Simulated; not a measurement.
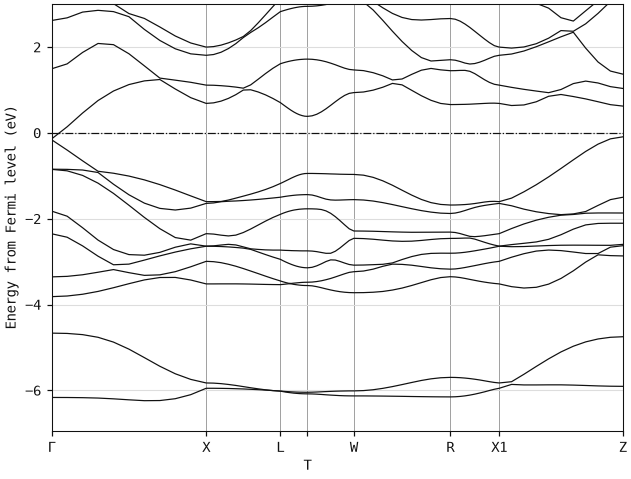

Band structure of In₂Te₃, space group Imm2, 5 atoms in the primitive cell (a = 7.77 Å, b = 7.77 Å, c = 7.77 Å, α = 146.54°, β = 60.67°, γ = 130.97°). Level of theory: LDA, all-electron LAPW, no spin polarisation, no spin-orbit coupling, 7×7×7 k mesh, Fermi-Dirac smearing of 0.05 eV. Energies are counted from the Fermi level. The path runs straight from each named point to the next.

A metal: 1 band crosses the Fermi level along this path. At T the nearest levels lie 0.94 eV below and 0.39 eV above the Fermi level.

Spin-orbit coupling is left out, which matters for Te and In. The bands overlap only a little at an even electron count, and semilocal functionals can close small gaps, so the real material need not be a metal. The cell is a database's computed one. Bands are joined in order of energy, so crossings between the computed points show as kinks or gaps. In reduced coordinates of the cell that was run, X is (0.278, −0.278, −0.278), L is (0.086, −0.47, −0.086), T is (0, −0.5, 0), W is (−0.25, −0.25, −0.25), R is (0, 0, −0.5), X1 is (−0.278, 0.278, −0.722) and Z is (−0.5, 0.5, −0.5).

Run time: a run of the LDA band structure behind this (5 atoms in its input) took 2.6 min (wall time) on 4 threads of Intel Xeon at 2.5 GHz (Skylake/Cascade Lake), with a peak memory of 1.2 GiB. The host was shared, so the time is rough. The program was a development build.
